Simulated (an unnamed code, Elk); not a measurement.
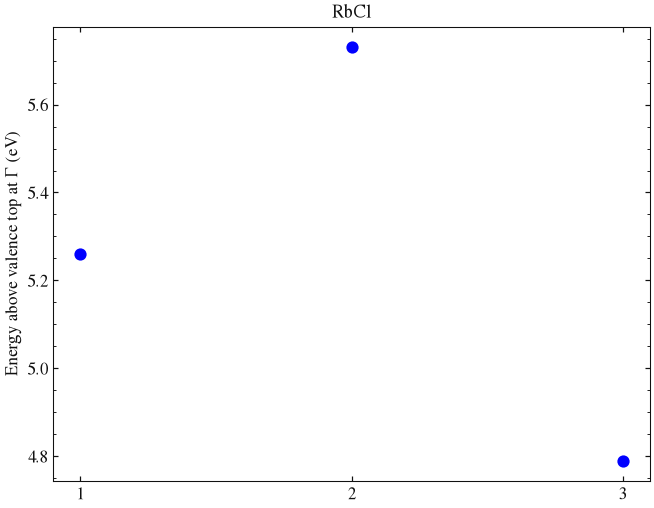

Lowest conduction level at Γ, counted from the valence-band top at Γ, by several methods on one cell of rocksalt RbCl, space group Fm-3m, 2 atoms in the primitive cell, volume scaled by a factor 0.94; cubic a = 6.414 Å. All runs are without spin-orbit coupling and carry no moments.

> Which column is which method? They are LDA, PBE and revPBE-LDA.

1 is PBE; 2 is revPBE-LDA; 3 is LDA.

| method | program | Γ (eV) |
| --- | --- | --- |
| LDA | Elk | 4.79 |
| PBE | Elk | 5.26 |
| revPBE-LDA | unnamed-code LAPW | 5.73 |

Settings. LDA: all-electron APW+lo, 7×7×7 k mesh, Fermi-Dirac smearing of 0.05 eV (Elk 11.2.3 (patched build)). PBE: all-electron APW+lo, 7×7×7 k mesh, Fermi-Dirac smearing of 0.05 eV (Elk 11.2.3 (patched build)). revPBE-LDA: all-electron LAPW, 7×7×7 k mesh, fixed occupations (unnamed code).

These are three of the 4 methods that were run on this cell. The runs come from different programs, which adds differences of its own. LDA, GGA and most meta-GGA functionals understate gaps.

Cost: 3 timed runs behind this (inputs of 2 atoms) needed 3.2 to 26 s of wall time each, on 1 to 4 threads of various Arm Neoverse and Intel Xeon processors. The hosts were shared, so the times are rough. The unnamed code was a development build.
